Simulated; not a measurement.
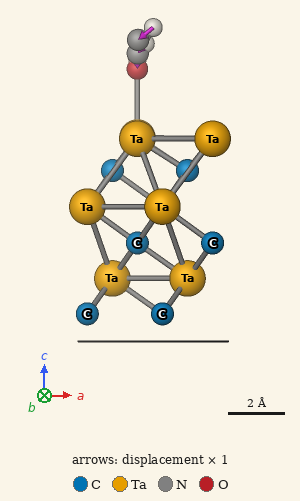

A constrained relaxation of a slab of composition Ta12C12N2O (cut from the Fm-3m phase). The starting structure is drawn faded, the final one solid; purple arrows show the displacements, at their true length.

A ball-and-stick model of the cell of the calculation, outlined in the plane, without the vacuum (origin shifted), seen along the b axis.

Case: 1 N2O a cell, tilted, over a top Ta site. The slab is the (1 1 1) face of TaC with N2O on it. 12 atoms are held fixed.

All numbers below come from DFT PBE+D3(BJ), scalar-relativistic, plane waves, PAW. (plane-wave cutoff 420 eV; k-point mesh 4 × 4 × 1; occupations gaussian; smearing width 0.1 eV; no spin polarisation; dipole correction; atoms relaxed in a fixed cell; force threshold 0.04 eV/Å; at most 100 steps)

**Atoms of which element are displaced furthest, and by how much?**

Nitrogen: up to 0.71 Å, against 0.34 Å for oxygen.

**What happened in the run?**

After 13 accepted moves (16 points after the start) the energy has fallen by 0.480 eV per cell of the calculation. Largest force component left free by the constraints: 4.7 eV/Å at the start, 0.016 eV/Å at the end. The line search rejected the trial steps at points 10, 12 of the run, counted from 0. 1 step only repeated the SCF at the same geometry. The forces were under the threshold at step 5 (counted from 0), but the run went on from there. An N atom moves most: 0.71 Å at 51° to the normal (−c side). By element the largest moves are N 0.71 Å, O 0.34 Å, Ta 0.03 Å, C 0.01 Å. The cell doesn't change. Among the contacts that change: O–Ta 2.860 → 2.483 Å, N–N 1.230 → 1.134 Å, Ta–Ta 3.063 → 3.087 Å, C–Ta 2.152 → 2.166 Å. Bond angles that change, for instance: N–N–O 180.0° → 177.2°.

Limits of the set-up: the periodic images lie only 6.3 Å apart, so the values are limited by the cell's size.

Timing: the PBE+D3(BJ) relaxation behind this (27 atoms in its input) took 5.2 min (wall time) on 4 threads of AMD EPYC 9R45 (Zen 5), with a peak memory of 2.9 GiB. Command: `dft run input.yaml --threads 4 --pin off --max-ram 10240MiB --backend cpu --events-out ev --progress --plain --runs-dir out`. The host was shared with other jobs. The program was a development build.
